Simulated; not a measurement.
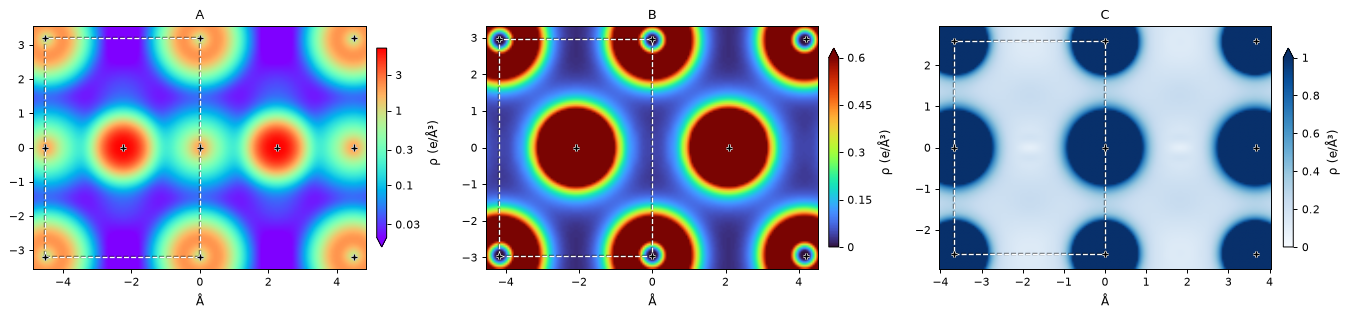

The valence pseudo-density of 3 systems, each on a plane through atoms (crosses mark nuclei in the plane).

Theory: DFT r2SCAN, scalar-relativistic, plane waves, PAW.

System 1: Cu₃Pd, the (101) plane of the conventional cell. Space group Pm-3m; computed without spin polarisation.

```
CELL_PARAMETERS angstrom
3.67252 0.00000 0.00000
0.00000 3.67252 0.00000
0.00000 0.00000 3.67252
ATOMIC_POSITIONS crystal
Cu 0.00000 0.50000 0.50000
Cu 0.50000 0.00000 0.50000
Cu 0.50000 0.50000 0.00000
Pd 0.00000 0.00000 0.00000
```

System 2: RbCaH₃, the (101) plane of the conventional cell. Space group Pm-3m.

```xyz
5
Lattice="4.5171 0.0000 0.0000 0.0000 4.5171 0.0000 0.0000 0.0000 4.5171" Properties=species:S:1:pos:R:3 pbc="T T T"
Rb    0.0000    0.0000    0.0000
Ca    2.2585    2.2585    2.2585
H     0.0000    2.2585    2.2585
H     2.2585    0.0000    2.2585
H     2.2585    2.2585    0.0000
```

System 3: CsAu, the (110) plane of the conventional cell. Space group Pm-3m; changed on purpose from its base cell (volume × 0.94).

### Which map belongs to which system?

Panel A is system 2, RbCaH₃: the plane holds Rb, Ca and H. Ca–H (2.26 Å): ρ is about 0.23 e/Å³ halfway. Panel B is system 3, CsAu: the plane holds Cs and Au. Cs–Au (3.63 Å): ρ at the midpoint is about 0.08 e/Å³. Panel C is system 1, Cu₃Pd: the plane holds Cu and Pd. Cu–Pd (2.60 Å): ρ is about 0.32 e/Å³ halfway.

Wall time of the runs: r2SCAN cell relaxation (5 atoms), 49 s on one thread of AMD EPYC (Zen 3); r2SCAN single point (2 runs, 2 to 4 atoms), 11 s to 3.1 min each on one thread of Intel Xeon at 2.5 GHz (Skylake/Cascade Lake). Launch command: `dft run input.yaml --threads 1 --pin off --max-ram 2560MiB --backend cpu --events-out ev --progress --plain --runs-dir out`. Each time covers all that its run computed. The hosts were shared, and the program was a development build.
